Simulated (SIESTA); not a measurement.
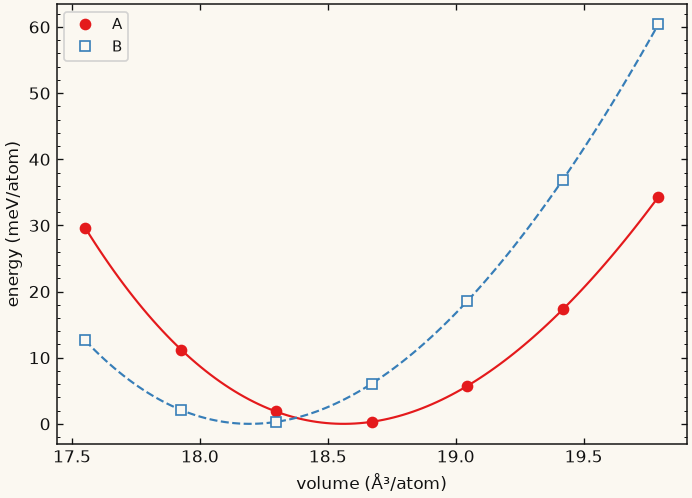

The figure compares two calculations of the energy against volume, each curve from its own zero. The first is for PtS, space group P4_2/mmc (No. 131).

The cell holds 4 atoms.

How it was computed, with SIESTA 5.4.2: DFT in numerical atomic orbitals with pseudopotentials, no spin polarisation; energies at scaled volumes of the given cell, shape and fractions fixed, counted from the fit's minimum, third-order Birch-Murnaghan fit. Level: LDA.

```tsv
setting	value
k mesh	8×8×5
occupations	Fermi–Dirac
smearing width	0.05 eV
potentials	PseudoDojo 0.4 standard, converted to PSML, two zetas on semicore shells
program settings	basis DZP, mesh cutoff 800 Ry
```

In the second, the level changes from LDA to PBEsol.

Which of A and B is the second calculation, and what did the change do?

Answer. A. The equilibrium volume rises from 18.20 to 18.56 Å³/atom (+2.0 %) and the bulk modulus falls from 165 to 154 GPa (−6.7 %).

For both, limits of the calculation: mulliken charges of long orbitals; short basis over semicore shells; spin-orbit coupling left out, heavy elements; the atomic fractions, and in a volume scan the shape, are frozen while scaling, which makes layered, chain and framework solids too stiff.

V0 and the bulk modulus come from third-order Birch–Murnaghan fits.

Wall-clock times with 4 atoms in the input: LDA single point (7 runs), 50 to 57 s each; PBEsol single point (7 runs), 55 to 65 s each; LDA equation of state, 6.3 min; PBEsol equation of state, 7.1 min. They ran on one thread of Arm Neoverse V1 or Intel Xeon Platinum 8488C (Sapphire Rapids). Each time covers all that its run computed. The hosts were shared with other jobs, which can slow a run.
